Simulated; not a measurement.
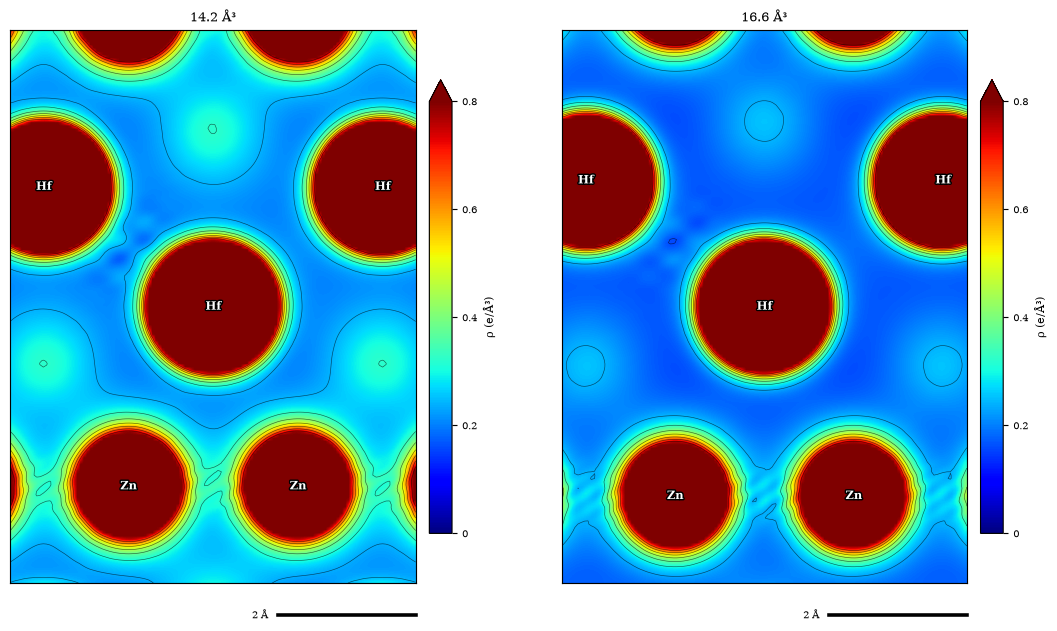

HfZn$_{2}$. The valence charge density (pseudo) of cells scaled evenly to different volumes (given per atom above each panel), on the (011̄) plane of each (indices in the axes of the cell below), at one length scale and on one colour scale.

Level of theory: DFT r2SCAN, scalar-relativistic, plane waves, PAW.

Core electrons are frozen (PAW), and the valence fields are smoothed inside the atomic spheres.

The largest cell:

```cif
data_structure
_symmetry_space_group_name_H-M 'P 1'
_symmetry_Int_Tables_number 1
_cell_length_a 5.2010
_cell_length_b 5.2010
_cell_length_c 5.2010
_cell_angle_alpha 60.000
_cell_angle_beta 60.000
_cell_angle_gamma 60.000
_cell_volume 99.48
loop_
_atom_site_label
_atom_site_type_symbol
_atom_site_fract_x
_atom_site_fract_y
_atom_site_fract_z
_atom_site_occupancy
Hf1 Hf 0.50000 0.50000 0.50000 1
Hf2 Hf 0.75000 0.75000 0.75000 1
Zn1 Zn 0.12500 0.12500 0.12500 1
Zn2 Zn 0.62500 0.12500 0.12500 1
Zn3 Zn 0.12500 0.12500 0.62500 1
Zn4 Zn 0.12500 0.62500 0.12500 1
```

| volume (Å³/atom) | Zn–Zn contact in the plane (Å) | ρ at its midpoint (e/Å³) | pressure (GPa) | 
| --- | --- | --- | --- |
| 14.17 | 2.468 | 0.341 | 20.4 | 
| 16.10 | 2.575 | ? | ? | 
| 16.58 | 2.600 | 0.258 | −3.4 | 

> What values belong in the row with question marks?

Over the known rows ln ρ falls by 2.11 per Å of Zn–Zn distance (the line through the two), which gives 0.272 e/Å³ at 2.575 Å; the calculation gives 0.280 e/Å³. For the pressure, a straight line in volume between the neighbouring rows gives 1.3 GPa; the calculation gives 0.0, lower because pressure rises ever faster on compression.

Run times: 3 timed runs behind this (r2SCAN single point; inputs of 6 atoms) needed 9.5 to 79 s of wall time each, on one thread of AMD EPYC 9R45 (Zen 5) or Intel Xeon Platinum 8488C (Sapphire Rapids). Launch command: `dft run input.yaml --threads 1 --pin off --max-ram 2560MiB --backend cpu --events-out ev --progress --plain --runs-dir out`. The hosts were shared, so the times are rough. The program was a development build.
